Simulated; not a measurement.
Input of the run:

```yaml
crystal:
  lattice:
    - [0.0, 2.5575, 2.5575]
    - [2.5575, 0.0, 2.5575]
    - [2.5575, 2.5575, 0.0]
  atoms:
    - { symbol: Hf, position: [0.0, 0.0, 0.0] }
    - { symbol: O, position: [0.75, 0.75, 0.75] }
    - { symbol: O, position: [0.25, 0.25, 0.25] }
hamiltonian:
  xc: blyp
  pseudopotentials: { kind: paw }
kpoints:
  mp_grid: { grid: [9, 9, 9] }
  band_path:
    path:
      - [[0.0, 0.0, 0.0], [0.5, 0.0, 0.5], [0.5, 0.25, 0.75], [0.375, 0.375, 0.75], [0.0, 0.0, 0.0], [0.5, 0.5, 0.5], [0.625, 0.25, 0.625], [0.5, 0.25, 0.75], [0.5, 0.5, 0.5], [0.375, 0.375, 0.75]]
      - [[0.625, 0.25, 0.625], [0.5, 0.0, 0.5]]
    npoints: 14
scf:
  occupations: { method: fermi_dirac, width: 0.05 }
  n_extra_bands: 7
output:
  forces: true
  stress: true
  eigenvalues: true
  fatbands: false
```

System: fluorite-type HfO$_{2}$, space group Fm-3m (No. 225), 3 atoms in the primitive cell.

Method: BLYP, built-in PAW, no spin polarisation, no spin-orbit coupling, 9×9×9 k mesh, 420 eV cutoff.

What will the band structure and density of states look like? The path is Γ–X–W–K–Γ–L–U–W–L–K|U–X.

The material is gapped. The gap along this path is 3.79 eV and direct: both edges lie at X. At Γ the lowest conduction band lies only 0.05 eV higher. The top valence level at X is a single band, not degenerate (spin aside). The top valence band spans 1.8 eV and the lowest conduction band 1.0 eV. The direct gaps are 4.61 eV at K, 3.79 eV at X and 4.61 eV at U.

Spin-orbit coupling is left out, which matters for Hf. The PAW data sets were made with another functional. LDA, GGA and most meta-GGA functionals understate gaps. The cell is at 4 GPa in this functional. The usual form of HfO2 is monoclinic (baddeleyite).

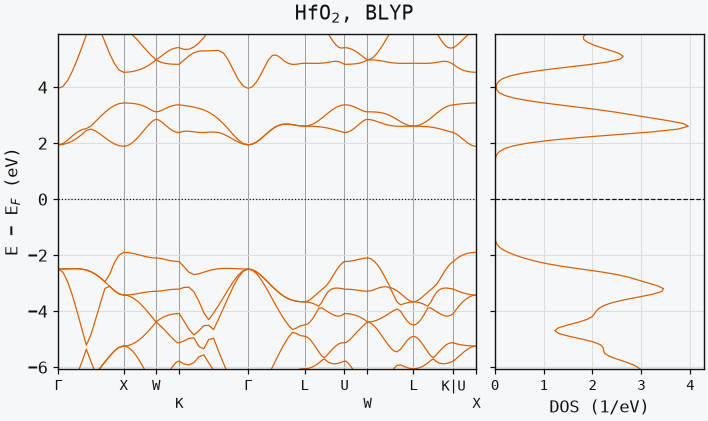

Band structure and density of states. Energies are counted from the Fermi level. The DOS curve is built from the levels of the k mesh with Gaussians 0.55 eV wide, which also blur the band edges; ripples of that width can come from the mesh.

Time and hardware: the BLYP band structure behind this (3 atoms in its input) needed 1.9 s of wall time on 2 threads of AMD EPYC 7B13 (Zen 3), with a peak memory of 0.39 GiB. Command: `dft run input.yaml --threads 2 --pin off --max-ram 5120MiB --backend cpu --events-out ev --progress --plain --runs-dir out`. The host was shared, and the program was a development build.
